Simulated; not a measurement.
RbAlF$_{4}$

```
Rb Al F
1.0
     3.65902    0.00000    0.00000
     0.00000    3.65902    0.00000
     0.00000    0.00000    6.26579
Rb Al F
1 1 4
Direct
  0.50000 0.50000 0.50000
  0.00000 0.00000 0.00000
  0.50000 0.00000 0.00000
  0.00000 0.50000 0.00000
  0.00000 0.00000 0.28135
  0.00000 0.00000 0.71865
```

Space group P4/mmm; started from the database_123 prototype, which need not be the ambient phase.

Theory: DFT r2SCAN, scalar-relativistic, plane waves, PAW.

In a PAW calculation such maps are meaningful between the atoms, not at the nuclei.

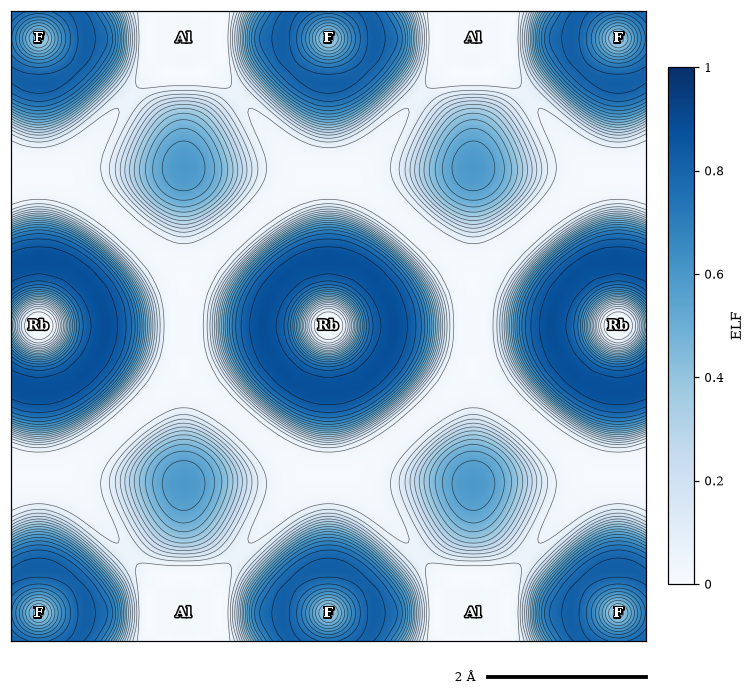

Figure 1. Electron localisation function on the (101̄) plane of the conventional cell.

Q: What do the fields say about this system?

A:
- The plane passes through Rb, Al and F nuclei.
- Atoms just off the plane (F, 0.9 Å away) can leave unmarked features too.
- Al–F (1.83 Å): the ELF peaks at about 0.80 in the valence shell of F, 0.6 Å from its nucleus, and is about 0.70 at the midpoint.
- The ELF also peaks beside F, away from the bonds: lone-pair regions.
- The features right at Rb lie inside the PAW spheres, where the map follows smoothed inner orbitals and isn't to be read closely.

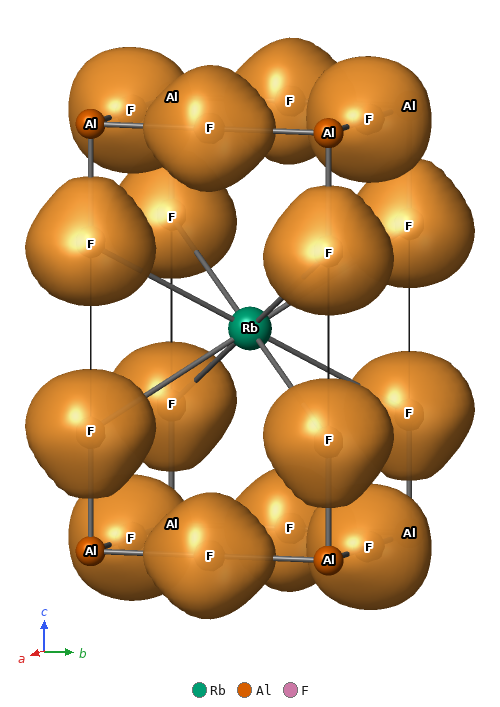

Figure 2. Isosurface of the ELF at 0.6 (orange), seen slightly off an axis. Only the valence region is drawn (cores and ρ < 0.01 e/Å³ removed). Sticks mark near contacts.

Q: Where are the electrons localised?

A: At this value the surface marks out four regions on F in which the atom's valence shell and bonds are merged, counted in one cell of 6 atoms. Any copies at cell faces, edges or corners count once.


Al–F (1.76 Å): the ELF peaks at about 0.80 in the valence shell of F, 0.6 Å from its nucleus, and is about 0.75 at the midpoint. Rb–F (2.93 Å): the ELF is about 0.05 at the midpoint; an ionic contact with no shared pair.

Q: Metal or insulator at this level of theory?

A: It is gapped, with a Kohn–Sham gap of 8.1 eV on the k-point mesh (the band edges may lie off the mesh, which would make the gap smaller).

Cost: the r2SCAN cell relaxation behind this (6 atoms in its input) took 31 s of wall time on one thread of virtual AMD Turin (Zen 5), with a peak memory of 0.58 GiB. Command: `dft run input.yaml --threads 1 --pin off --max-ram 2560MiB --backend cpu --events-out ev --progress --plain --runs-dir out`. The host was shared, and the program was a development build.
